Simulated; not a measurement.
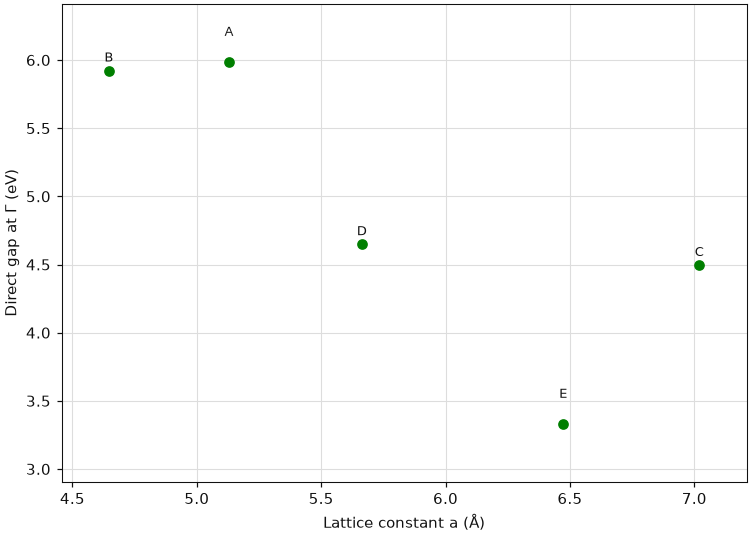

Direct gap at Γ, for five rocksalt crystals against the lattice constant, each in its database cell. All by LAPW with LDA, without spin-orbit coupling, no moments; potentials: all-electron LAPW.

> Which letter is which compound? They are CsCl, LiCl, NaF, NaI and NaCl.

A is LiCl; B is NaF; C is CsCl; D is NaCl; E is NaI.

> Does the value at Γ follow the lattice constant?

Loosely: it tends to fall by about 0.9 eV per Å (correlation −0.80). More than one element changes from compound to compound, so size isn't the only cause. The lowest value is 3.33 eV (NaI) and the highest 5.99 eV (LiCl).

```csv
compound,a (Å),k mesh,Γ (eV)
NaF,4.647,10×10×10,5.92
LiCl,5.130,9×9×9,5.99
NaCl,5.663,8×8×8,4.65
NaI,6.473,8×8×8,3.33
CsCl,7.020,8×8×8,4.49
```

LDA, GGA and most meta-GGA functionals understate gaps. Spin-orbit coupling is left out, which matters for Cs and I. The usual form of CsCl is CsCl-type.

Run times: 5 timed runs behind this (inputs of 2 atoms) took 2.8 to 8.5 s of wall time each (median 6 s), on one thread of Arm Neoverse V2 or Intel Xeon Platinum 8488C (Sapphire Rapids), where recorded. Among them: LDA band structure, 2.8 s. Some hosts were shared, so the times are rough. The program was a development build.
